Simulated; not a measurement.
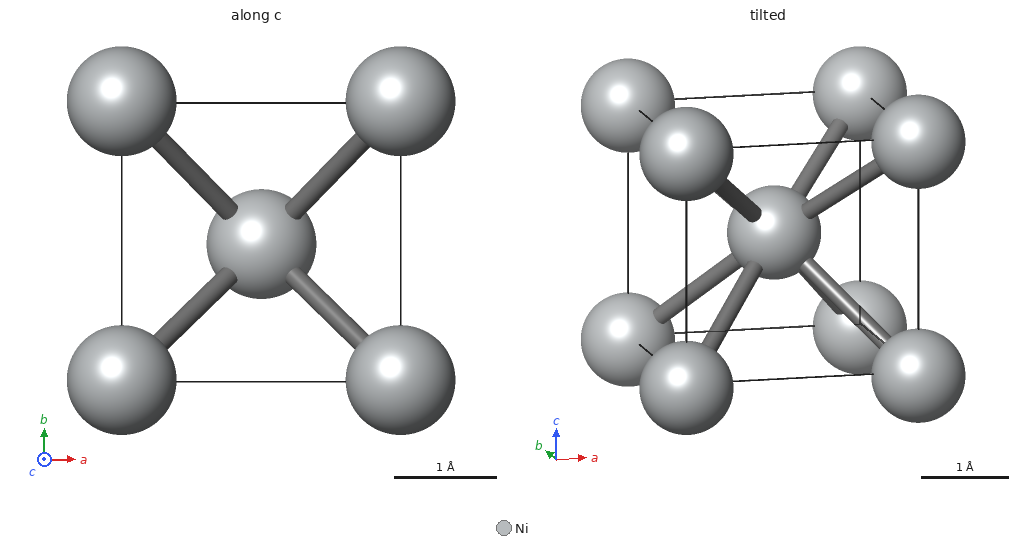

Ball-and-stick representation of a periodic structure, projected along the c axis and slightly off an axis. Thin lines show the unit cell, with boundary atoms drawn in all their periodic places.

Ni, a = 2.76 Å, b = 2.76 Å, c = 2.76 Å, α = 90.00°, β = 90.00°, γ = 90.00°.

Computational set-up: DFT PBEsol, scalar-relativistic, plane waves, PAW, a kinetic-energy cutoff of 420 eV, k-points about 0.19 Å⁻¹ apart, Gaussian smearing of 0.15 eV, collinear spins. The state is ferromagnetic, in a cell of 2 atoms.

### What is the band gap, if any?

No gap: in this calculation bands cross the Fermi level.

### State the hydrostatic pressure.

The computed pressure is 1.4 GPa (compressed: it would expand).

The structure comes from a structure listed in the Materials Project. The cell was then strained or its atoms displaced on purpose. It went into a calculation with the program.

At this level of theory the run's own cell isn't at rest (forces up to 0.9 eV/Å), so its distances can differ from those at equilibrium, the more so the softer the solid, and its magnetic state may change on relaxation.

Timing: the PBEsol single point behind this (2 atoms in its input) took 45 s (wall time) on 2 threads of Intel Xeon Platinum 8259CL (Skylake/Cascade Lake), with a peak memory of 0.93 GiB. The host was shared with other jobs. The program was a development build.
